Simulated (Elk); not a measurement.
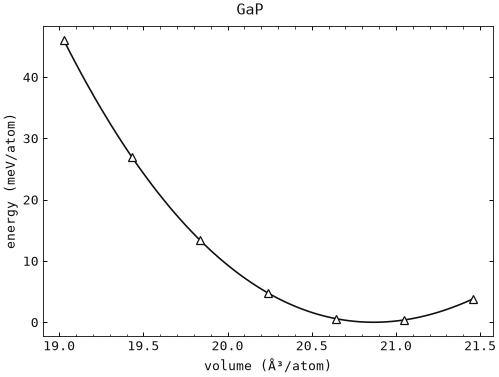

The plot gives the computed energy against volume for GaP, space group F-43m (No. 216).

Structure:
```cif
data_structure
_symmetry_space_group_name_H-M 'P 1'
_symmetry_Int_Tables_number 1
_cell_length_a 3.8541
_cell_length_b 3.8541
_cell_length_c 3.8541
_cell_angle_alpha 60.000
_cell_angle_beta 60.000
_cell_angle_gamma 60.000
_cell_volume 40.48
loop_
_atom_site_label
_atom_site_type_symbol
_atom_site_fract_x
_atom_site_fract_y
_atom_site_fract_z
_atom_site_occupancy
Ga1 Ga 0.00000 0.00000 0.00000 1
P1 P 0.75000 0.75000 0.75000 1
```

Calculation (Elk 11.2.3 (patched build)): all-electron LAPW DFT, no spin polarisation; energies at scaled volumes of the given cell, shape and fractions fixed, counted from the fit's minimum, third-order Birch-Murnaghan fit. Level: PBE.

k mesh 8×8×8; occupations Fermi–Dirac; smearing width 0.05 eV; potentials APW+lo converged; program settings rgkmax 10.

This calculation gives: equilibrium volume 20.87 Å³/atom and bulk modulus 76.8 GPa.

Now Ga is replaced by Al on all its sites, which gives AlP in the same structure. What happens?

The equilibrium volume hardly changes (20.87 and 20.88 Å³/atom) and the bulk modulus rises from 76.8 to 82.5 GPa (+7.4 %).

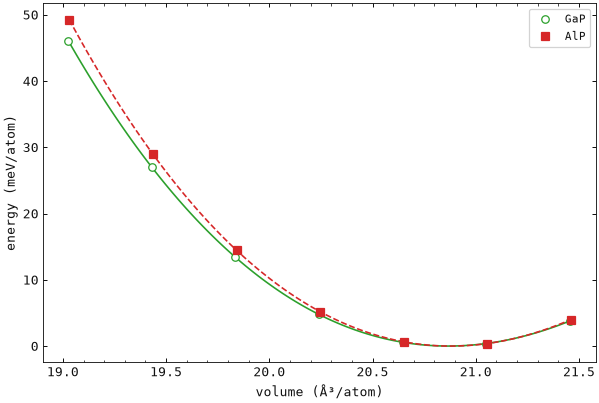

The two results together.

V0 and the bulk modulus come from third-order Birch–Murnaghan fits.

Cost: of two timed runs behind this (PBE single point; inputs of 2 atoms), the shorter took 9.9 min of wall time and the longer 11 min, on 4 threads of Arm Neoverse V1 or Arm Neoverse V2. Launch command: `OMP_NUM_THREADS=4 elk`. The hosts were shared, so the times are rough.
